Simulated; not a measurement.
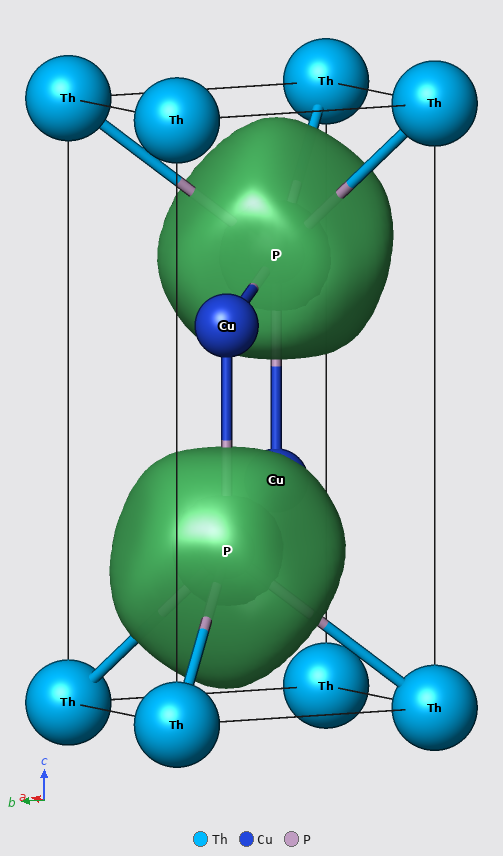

The picture shows: ThCu$_{2}$P$_{2}$. Isosurface of the ELF at 0.6 (green), seen at an oblique angle. Only the valence region is drawn (cores and ρ < 0.01 e/Å³ removed). Sticks mark near contacts.

Space group P-3m1; started from the ThCu2P2 prototype; changed on purpose from its base cell (volume × 1.040); computed pressure about −4 GPa in this cell; computed without spin polarisation.

The calculation used DFT PBE, scalar-relativistic, plane waves, PAW.

Input file:

```
crystal:
  lattice:
    - [4.0778076635, 0.0, 0.0]
    - [-2.0389038317, 3.5314850283, 0.0]
    - [0.0, 0.0, 6.5693131595]
  atoms:
    - { symbol: Th, position: [0.0, 0.0, 0.0] }
    - { symbol: Cu, position: [0.3333333333, 0.6666666667, 0.63876786] }
    - { symbol: Cu, position: [0.6666666667, 0.3333333333, 0.36123214] }
    - { symbol: P, position: [0.3333333333, 0.6666666667, 0.2671787685] }
    - { symbol: P, position: [0.6666666667, 0.3333333333, 0.7328212315] }
basis:
  ecutwfc: 420
  ecutrho_ratio: 4
kpoints:
  mp_grid: { grid: [8, 8, 6] }
hamiltonian:
  xc: pbe
scf:
  occupations: { method: gaussian, width: 0.05 }
output:
  forces: true
  stress: true
  eigenvalues: true
  write_density: true
  write_potential: true
  elf: true
  volumetric_format: npy
relax:
  f_tol: 0.01
  max_steps: 40
  cell: { stress_tol: 0.1, fix: [volume] }
```

Run with:

```sh
dft run input.yaml --threads 4 --pin off --max-ram 8192MiB --backend cpu --events-out ev --progress --plain --runs-dir out
```

Below, planes, directions and counts refer to the conventional cell (a = 4.08 Å, b = 4.08 Å, c = 6.56 Å, α = 90.00°, β = 90.00°, γ = 120.00°).

The fields are those of the run's last geometry, not of the input's.

Question: Describe the localisation domains.

Answer: The surface consists of two regions wrapped around P (the valence shell of each), counted in one cell of 5 atoms. Any copies at cell faces, edges or corners count once. Along the contacts the grid gives the following. Cu–P (2.44 Å): the ELF peaks at about 0.85 in the valence shell of P, 0.9 Å from its nucleus, and is about 0.45 at the midpoint. Th–P (2.93 Å): the ELF peaks at about 0.80 in the valence shell of P, 0.9 Å from its nucleus, and drops to about 0.25 between the two atoms.

Timing: a run of the PBE fixed-volume relaxation behind this (5 atoms in its input) took 8.9 s (wall time) on 4 threads of Arm Neoverse V2. The host was shared, so the time is rough. The program was a development build.
